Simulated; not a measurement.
## BP: single-point calculation

System: BP (slab, 10 atoms in the cell).
Method: DFT PBEsol, scalar-relativistic, plane waves, PAW, no spin polarisation.

The structure derives from an entry of the Crystallography Open Database. It belongs to a series of runs on one base structure; here: vacuum: 7. Figures and captions count atoms from 1; the log counts them from 0 in places.

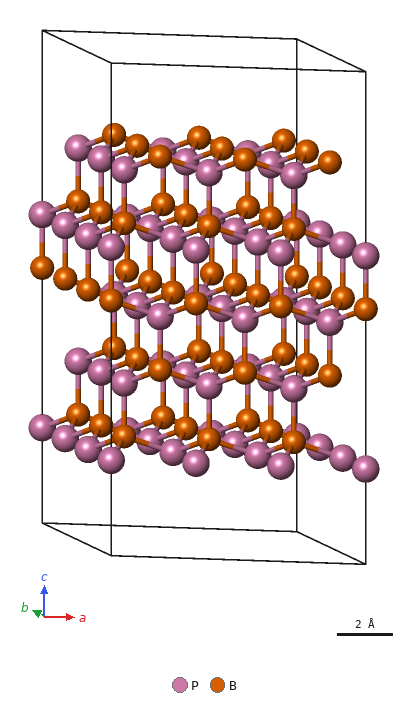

Fig. 1: The input geometry (ball-and-stick view of the 3 × 3 repeat of the cell, with the vacuum cut short, seen slightly off an axis). Near neighbours in the crystal (not all of them lie inside the picture): P has 3 B at 1.96 Å; B has 4 P at 1.96 Å; P has 4 B at 1.96 Å; B has 3 P at 1.96 Å.

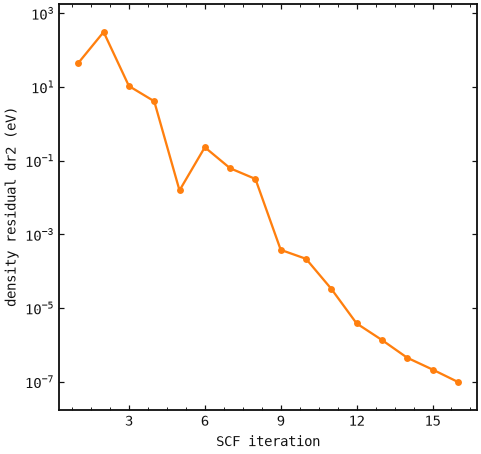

Fig. 2: Convergence of the self-consistent field: density residual dr2 against the SCF iteration. The residual falls unevenly and jumps up by a factor of two or more 2 times on the way down.

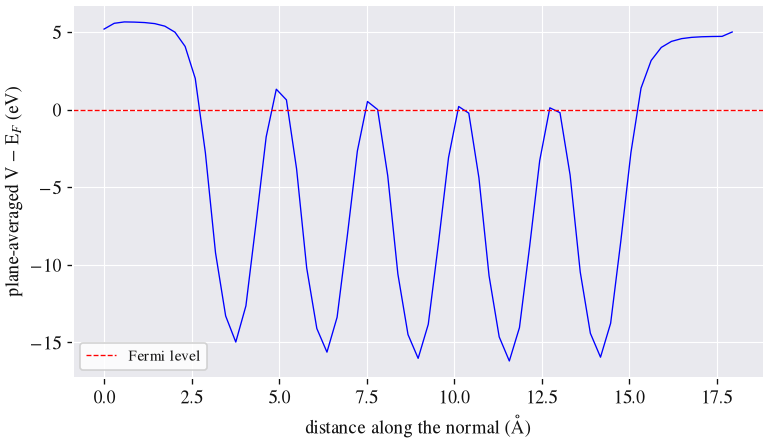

Fig. 3: Plane average of the electrostatic potential energy of an electron across the cell, from the Fermi level. The vacuum level lies 4.68 eV above the Fermi level on the upper side and 5.63 eV on the lower.

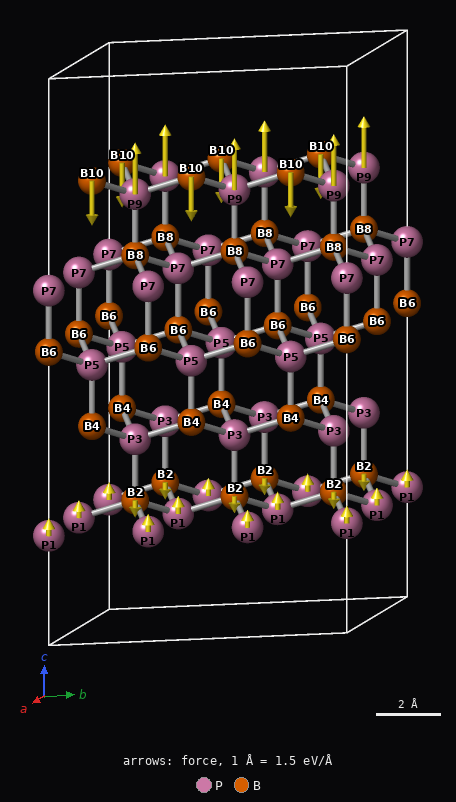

Fig. 4: Forces on the atoms as yellow arrows (ball-and-stick view of the 2 × 3 repeat of the cell, with the vacuum cut short, seen slightly off an axis; atoms are numbered from 1 in the order of the input); the smallest are left out. The largest act on P9 (2.47 eV/Å); B10 (2.15 eV/Å); P1 (0.85 eV/Å); B2 (0.82 eV/Å). The geometry is not a stationary point of this energy.

These pictures come from the run below.

### The input
```yaml
crystal:
  lattice:
    - [3.1962448201, 0.0, 0.0]
    - [-1.5981224101, 2.7680292109, 0.0]
    - [0.0, 0.0, 18.0913226116]
  atoms:
    - { symbol: P, position: [0.0, 0.0, 0.1934629145] }
    - { symbol: B, position: [0.3333333333, 0.6666666667, 0.229526101] }
    - { symbol: P, position: [0.3333333333, 0.6666666667, 0.3377156606] }
    - { symbol: B, position: [0.6666666667, 0.3333333333, 0.3737788472] }
    - { symbol: P, position: [0.6666666667, 0.3333333333, 0.4819684067] }
    - { symbol: B, position: [0.0, 0.0, 0.5180315933] }
    - { symbol: P, position: [0.0, 0.0, 0.6262211528] }
    - { symbol: B, position: [0.3333333333, 0.6666666667, 0.6622843394] }
    - { symbol: P, position: [0.3333333333, 0.6666666667, 0.770473899] }
    - { symbol: B, position: [0.6666666667, 0.3333333333, 0.8065370855] }
basis:
  ecutwfc: 420
kpoints:
  mp_grid: { grid: [9, 9, 1] }
hamiltonian:
  xc: pbesol
scf:
  occupations: { method: gaussian, width: 0.05 }
output:
  forces: true
  stress: true
  eigenvalues: true
efield:
  axis: 3
  dipole_correction: true
  ramp_width: 0.04
```

Launched with:
```bash
dft run input.yaml --threads 1 --pin off --max-ram 3072MiB --backend cpu --events-out ev --progress --plain --runs-dir out
```

### Output
```
Engine: dft, x86_64-unknown-linux-gnu
Pseudopotentials: kind: paw
Pseudopotential: P, paw, valence charge 5, recommended cutoff 420 eV (normal), P.paw
Pseudopotential: B, paw, valence charge 3, recommended cutoff 420 eV (normal), B.paw
Functional definition: PBEsol
  exchange = pbesol_x
  correlation = pbesol_c
Crystal: 10 atoms, lattice volume = 160.059 Å³
Basis set: ecut = 420 eV, 3193 PW (Γ), exchange–correlation on 48×48×250 points (8 copies of the dense FFT grid, shifted against one another)
Bands: 30, of which v1, the nominal top of the filled ones, is band 20 counted from 1 (19 counted from 0)
Symmetry: 6 space group operations
Space group: P3m1 (ITA 156), of the structure as read, at distance tolerance 5.4e-5 Å
k-points: 12 of 81 (time reversal used)
Non-local potential: P, projectors of the file, l = 0: 2, l = 1: 2, l = 2: 2
Non-local potential: B, projectors of the file, l = 0: 2, l = 1: 2, l = 2: 1
PAW form: soft (Blöchl's): semilocal exchange-correlation on the pseudo side does not see the compensation charge
PAW frozen core: P, regenerated for the run's functional, and the local potential with it (the file was generated under x = pbe(κ = 0.804, μ = 0.2195149727645171), c = pbe(β = 0.06672455060314922))
PAW frozen core: B, regenerated for the run's functional, and the local potential with it (the file was generated under x = pbe(κ = 0.804, μ = 0.2195149727645171), c = pbe(β = 0.06672455060314922))
PAW one-centre angular grid: P, 110 points (default); XC on 64 Gauss nodes
PAW one-centre angular grid: B, 110 points (default); XC on 64 Gauss nodes
Initial density: superposition of atomic densities (neutral atoms: chi_scale 0, normalization atom), corrected by the library's trained network
Initial wavefunctions: pseudopotential atomic-orbital guess
Functional: x = pbesol(κ = 0.804, μ = 0.12345679012345678), c = pbesol(β = 0.046)
SCF iter   1: F=—  HF=-4465.058803 eV  |F-HF|=—  |Δ(HF+E_count)|=         —  Δρ=3.59e-2  dr2=4.48e1  ethr=1.77e-3  p=0.121 e·Å  D=1.37e-1 V/Å  ΔV_dip=-2.47 eV  dr2_dipole=9.58e1  V_vac-E_F(+/−)=4.24/6.68 eV  ⟨swp⟩=8.9  Hψ=2379  notcnv=0  defer=11
efield: sawtooth ramp at fractional position 0.9800 (placed from the atoms, in the widest stretch of the axis that holds none; the zero of the levels goes with the place), width 0.0400; the density the first Hamiltonian is built on has a dipole p = 0.121 e·Å; the dipole correction subtracts the counter field D = 1.37e-1 V/Å, which shifts the + side's vacuum level by -2.47 eV against the − side's; the planar-averaged density in the ramp window peaks in size at 4.5e-3 e/Å³
preconditioner: auto → LDOS  [insulator: Δε(μ)=0.081 eV  Ē_g=10.203 eV  σ=0.050 eV  W_gap=0.55  n_scr=12 (ndim 8)  ℏωp=18.6 eV  f_vac=0.202  D(μ)=4.99/eV (n_scr^D=42)  ε∞_Penn≈4.3  β→1.0]
SCF iter   2: F=—  HF=-4476.926901 eV  |F-HF|=—  |Δ(HF+E_count)|=    1.19e1  Δρ=7.09e-2  dr2=3.10e2  ethr=1.77e-3  p=-0.408 e·Å  D=-4.61e-1 V/Å  ΔV_dip=8.35 eV  dr2_dipole=3.76e2  V_vac-E_F(+/−)=10.31/1.99 eV  ⟨swp⟩=6.8  Hψ=1065  notcnv=0  defer=35  recentre
SCF iter   3: F=—  HF=-4464.824251 eV  |F-HF|=—  |Δ(HF+E_count)|=    1.21e1  Δρ=2.02e-2  dr2=1.06e1  ethr=1.77e-3  p=0.027 e·Å  D=3.02e-2 V/Å  ΔV_dip=-0.55 eV  dr2_dipole=2.01e1  V_vac-E_F(+/−)=5.37/5.89 eV  ⟨swp⟩=4.5  Hψ=957  notcnv=0  defer=48
SCF iter   4: F=—  HF=-4464.619653 eV  |F-HF|=—  |Δ(HF+E_count)|=   2.05e-1  Δρ=1.26e-2  dr2=4.09e0  ethr=1.77e-3  p=0.045 e·Å  D=5.05e-2 V/Å  ΔV_dip=-0.91 eV  dr2_dipole=7.87e0  V_vac-E_F(+/−)=5.02/5.92 eV  ⟨swp⟩=1.9  Hψ=481  notcnv=0  defer=43
SCF iter   5: F=—  HF=-4464.549096 eV  |F-HF|=—  |Δ(HF+E_count)|=   7.06e-2  Δρ=1.66e-3  dr2=1.56e-2  ethr=1.77e-3  p=0.053 e·Å  D=5.95e-2 V/Å  ΔV_dip=-1.08 eV  dr2_dipole=5.12e-3  V_vac-E_F(+/−)=4.75/5.83 eV  ⟨swp⟩=1.2  Hψ=411  notcnv=0  defer=42
SCF iter   6: F=—  HF=-4464.550890 eV  |F-HF|=—  |Δ(HF+E_count)|=   1.79e-3  Δρ=3.32e-3  dr2=2.31e-1  ethr=3.90e-5  p=0.044 e·Å  D=5.00e-2 V/Å  ΔV_dip=-0.90 eV  dr2_dipole=4.99e-1  V_vac-E_F(+/−)=4.76/5.67 eV  ⟨swp⟩=2.5  Hψ=520  notcnv=0  defer=44
SCF iter   7: F=—  HF=-4464.548698 eV  |F-HF|=—  |Δ(HF+E_count)|=   2.19e-3  Δρ=1.74e-3  dr2=6.22e-2  ethr=3.90e-5  p=0.045 e·Å  D=5.10e-2 V/Å  ΔV_dip=-0.92 eV  dr2_dipole=1.35e-1  V_vac-E_F(+/−)=4.73/5.66 eV  ⟨swp⟩=1.0  Hψ=329  notcnv=0  defer=44
SCF iter   8: F=—  HF=-4464.548045 eV  |F-HF|=—  |Δ(HF+E_count)|=   6.53e-4  Δρ=1.11e-3  dr2=3.19e-2  ethr=3.90e-5  p=0.044 e·Å  D=5.03e-2 V/Å  ΔV_dip=-0.91 eV  dr2_dipole=7.01e-2  V_vac-E_F(+/−)=4.71/5.63 eV  ⟨swp⟩=1.0  Hψ=316  notcnv=0  defer=44
SCF iter   9: F=—  HF=-4464.547558 eV  |F-HF|=—  |Δ(HF+E_count)|=   4.86e-4  Δρ=2.38e-4  dr2=3.80e-4  ethr=3.90e-5  p=0.045 e·Å  D=5.14e-2 V/Å  ΔV_dip=-0.93 eV  dr2_dipole=3.77e-4  V_vac-E_F(+/−)=4.69/5.63 eV  ⟨swp⟩=1.0  Hψ=316  notcnv=0  defer=44
SCF iter  10: F=—  HF=-4464.547532 eV  |F-HF|=—  |Δ(HF+E_count)|=   2.66e-5  Δρ=1.24e-4  dr2=2.17e-4  ethr=9.51e-7  p=0.045 e·Å  D=5.13e-2 V/Å  ΔV_dip=-0.93 eV  dr2_dipole=2.88e-4  V_vac-E_F(+/−)=4.69/5.63 eV  ⟨swp⟩=2.2  Hψ=453  notcnv=0  defer=44
SCF iter  11: F=—  HF=-4464.547523 eV  |F-HF|=—  |Δ(HF+E_count)|=   8.37e-6  Δρ=5.34e-5  dr2=3.32e-5  ethr=5.42e-7  p=0.046 e·Å  D=5.15e-2 V/Å  ΔV_dip=-0.93 eV  dr2_dipole=2.79e-5  V_vac-E_F(+/−)=4.68/5.63 eV  ⟨swp⟩=1.0  Hψ=316  notcnv=0  defer=44
SCF iter  12: F=—  HF=-4464.547457 eV  |F-HF|=—  |Δ(HF+E_count)|=   6.63e-5  Δρ=2.32e-5  dr2=3.83e-6  ethr=8.30e-8  p=0.046 e·Å  D=5.15e-2 V/Å  ΔV_dip=-0.93 eV  dr2_dipole=2.62e-6  V_vac-E_F(+/−)=4.68/5.63 eV  ⟨swp⟩=1.7  Hψ=389  notcnv=0  defer=44
SCF iter  13: F=—  HF=-4464.547457 eV  |F-HF|=—  |Δ(HF+E_count)|=   8.05e-8  Δρ=1.47e-5  dr2=1.36e-6  ethr=9.57e-9  p=0.046 e·Å  D=5.16e-2 V/Å  ΔV_dip=-0.93 eV  dr2_dipole=3.37e-7  V_vac-E_F(+/−)=4.68/5.63 eV  ⟨swp⟩=2.4  Hψ=513  notcnv=0  defer=44
SCF iter  14: F=—  HF=-4464.547457 eV  |F-HF|=—  |Δ(HF+E_count)|=   6.74e-8  Δρ=8.67e-6  dr2=4.49e-7  ethr=3.40e-9  p=0.046 e·Å  D=5.16e-2 V/Å  ΔV_dip=-0.93 eV  dr2_dipole=6.21e-8  V_vac-E_F(+/−)=4.68/5.63 eV  ⟨swp⟩=1.2  Hψ=335  notcnv=0  defer=44
SCF iter  15: F=—  HF=-4464.547457 eV  |F-HF|=—  |Δ(HF+E_count)|=   3.94e-8  Δρ=5.05e-6  dr2=2.15e-7  ethr=1.12e-9  p=0.046 e·Å  D=5.16e-2 V/Å  ΔV_dip=-0.93 eV  dr2_dipole=1.11e-7  V_vac-E_F(+/−)=4.68/5.63 eV  ⟨swp⟩=2.1  Hψ=440  notcnv=0  defer=44
SCF iter  16: F=-4464.547457 eV  HF=-4464.547457 eV  |F-HF|=9.46e-8  |Δ(HF+E_count)|=   1.48e-8  Δρ=3.31e-6  dr2=9.92e-8  ethr=2.50e-10  p=0.046 e·Å  D=5.16e-2 V/Å  ΔV_dip=-0.93 eV  dr2_dipole=3.72e-9  V_vac-E_F(+/−)=4.68/5.63 eV  ⟨swp⟩=13.9  Hψ=2098  notcnv=0
WARN: efield: at this solve's end the planar-averaged density reaches 3.81e-3 e/Å³ inside the ramp window [0.9247, 0.0753] (bound 1e-5 e/Å³); the window's nearer edge stands 2.14 Å from this solve's nearest atom along the axis. Its work functions, free energy, forces, stress, dipole, levels and responses can be off, and this figure does not tell by how much. The cell may have no vacuum along `efield.axis`. A short vacuum, a low `basis.ecutwfc` or `basis.ecutrho_ratio` and negative occupations (`scf.occupations.method`) can put density there. See the manual's quickstart, § The vacuum guard
SCF 1 converged in 16 iterations: F = -4464.547457 eV  dr2 = 9.92e-8
  greatest PAW one-centre occupation: 0.790 electrons in one spin orbital (limit 2), on the P atom at site 0 (counted from 0), in its partial waves of l = 0
SCF converged after 16 iterations
Free energy (F): -4464.547457 eV
Harris-Foulkes:  -4464.547457 eV  (|F-HF|=9.46e-8)
Internal energy: -4464.529776 eV  (E = F + TS)
E sigma→0 (E₀):  -4464.538616 eV
Entropy (-TS):   -0.017681 eV (-1.768 meV/atom)
Fermi energy:    5.388145 eV
Dipole field:    D = 0.051642 V/Å  (p = 0.045680 e·Å, saw-weighted, corrected)
Work function:   Φ+ = 4.6808 eV (in doubt: plateau slope 2.8e-1 eV/Å)   Φ− = 5.6270 eV (in doubt: plateau slope 2.4e-1 eV/Å)
Levels:          The Fermi level and band energies are counted from a zero that moves with the ramp; work functions are not
Vacuum region:   at the solve's end the planar-averaged density reaches 3.81e-3 e/Å³ inside the ramp window [0.9247, 0.0753] (bound 1e-5 e/Å³)
--- Per-component energies (eV) ---
  E_band       = -41.917804
  E_kinetic    = 601.410170
  E_local      = -4320.911850  (includes V_loc(G=0)·N_el)
  E_nonlocal   = 227.290429
  E_hartree    = 1999.571555
  E_xc         = -467.569365
  E_vxc        = -497.319384  (∫ρ·V_xc dr)
  E_paw        = -3148.022144  (= ΣΔE_a)
  E_vpaw       = -51.681211  (= ΣTr[D̂ρ^β])
  E_aug_tail   = 0.000002  (compensation charges beyond the density's cutoff)
  E_efield     = 0.001180  (sawtooth field / dipole correction)
  E_vefield    = 0.170824  (∫n·V_field dr)
  E_ewald      = 643.396213
  E_core_change = 0.304035  (= ΣΔE_core)
  E_smearing   = -0.017681  (= −TS)
  E_closure    = -0.000000  (closes the sum)
  Σ components = -4464.547457   (vs F -4464.547457, Δ=0.00e0)
--- Forces (eV/Å), atoms counted from 1 ---
  atom   1  P     -0.00000000    -0.00000000     0.85231398
  atom   2  B     -0.00000000     0.00000000    -0.82028455
  atom   3  P      0.00000000     0.00000000     0.07112404
  atom   4  B      0.00000000     0.00000000    -0.10157486
  atom   5  P      0.00000000    -0.00000000     0.01475561
  atom   6  B      0.00000000     0.00000000    -0.08013962
  atom   7  P      0.00000000    -0.00000000     0.21075661
  atom   8  B     -0.00000000     0.00000000    -0.47507522
  atom   9  P      0.00000000    -0.00000000     2.47225811
  atom  10  B      0.00000000     0.00000000    -2.14576309
  max |Σ_I F_I| component: 1.63e-3 eV/Å
--- Stress (GPa, compression-positive) ---
       -1.146932      -0.000000      -0.000000
       -0.000000      -1.146932       0.000000
       -0.000000       0.000000      -1.406142
  P = ⅓ Tr σ = -1.2333 GPa (-12.333 kbar)
--- Band table (eV; the first three rows and the last of 12) ---
  k-point 0: bands = ["-10.3837", "-9.6894", "-8.8571", "-7.9540", "-6.9106", "-3.3249", "-1.5419", "0.5259", "2.7682", "3.3362", "3.3362", "3.8349", "3.8349", "4.3760", "4.3760", "4.7804", "4.7804", "5.2354", "5.4686", "5.4686", "5.9914", "8.7558", "8.7828", "8.7828", "8.9173", "9.3066", "9.5488", "9.5488", "9.7829", "9.7829"]
  k-point 1: bands = ["-10.1845", "-9.4922", "-8.6629", "-7.7647", "-6.7214", "-3.1630", "-1.3986", "0.6319", "2.1211", "2.6237", "2.8431", "2.8695", "3.3022", "3.4260", "3.7477", "4.0229", "4.4556", "4.4869", "5.1773", "5.3695", "5.8993", "8.2984", "8.8178", "9.1848", "9.2172", "9.4075", "9.9653", "9.9897", "10.2115", "10.3647"]
  k-point 2: bands = ["-9.5947", "-8.9099", "-8.0923", "-7.2140", "-6.1688", "-2.7419", "-1.1221", "-0.0534", "0.3961", "1.0030", "1.2415", "1.8385", "2.0556", "2.4631", "2.6533", "3.0827", "3.3002", "3.8301", "4.5308", "5.3439", "5.5942", "7.4552", "8.0854", "8.8166", "9.2501", "9.9441", "9.9839", "10.3994", "10.5423", "11.0879"]
  k-point 11: bands = ["-6.1759", "-5.9832", "-5.9577", "-5.5576", "-3.9845", "-3.0172", "-3.0095", "-3.0016", "-2.6165", "-1.9112", "-1.0259", "-1.0072", "-0.8340", "-0.4268", "0.1799", "1.3300", "1.4625", "1.7602", "2.1501", "4.9159", "5.4144", "8.3803", "8.4468", "8.5801", "10.1484", "10.1634", "10.5201", "12.3584", "12.5250", "12.5250"]
```

### Summary

- outcome: converged
- electrons treated: 40
- free energy: −4464.5475 eV
- work function, top face: 4.68 eV
- work function, bottom face: 5.63 eV
- Fermi energy: 5.388 eV
- gap on the k-point mesh: none (metallic)
- work function (upper face): 4.68 eV
- largest force (length of the vector): 2.472 eV/Å
- hardware: 1 thread of an x86-64 CPU, shared host
- wall time: 7 s
- peak memory: 0.43 GiB

### Remarks

Warnings of the run: the density in the vacuum is higher than it should be, so vacuum levels may be off.
